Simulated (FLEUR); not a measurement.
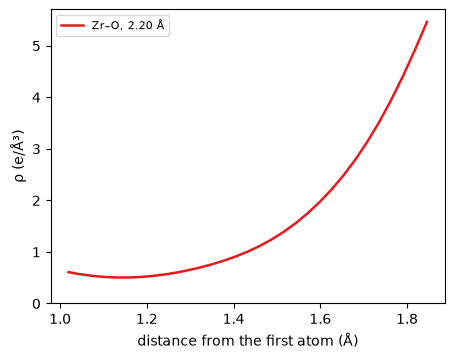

Figure 1: ZrO₂. Electron density along straight lines between neighbouring atoms. The curves leave out the atomic cores.

Space group Fm-3m; a structure from a database of computed crystals, not necessarily the ambient phase.

The calculation used FLEUR, Kohn-Sham DFT of a periodic cell, PBE, all-electron.

The calculation treats all electrons.

### What can be read from the curves?

Zr–O (2.20 Å): ρ is about 0.52 e/Å³ halfway.

Run time: the PBE single point behind this (3 atoms in its input) needed 91 s on one thread of Intel Xeon Platinum 8375C (Ice Lake). Launch command: `inpgen -f crystal.txt -profile fastHighL; fleur_MPI`. The host was shared with other jobs.
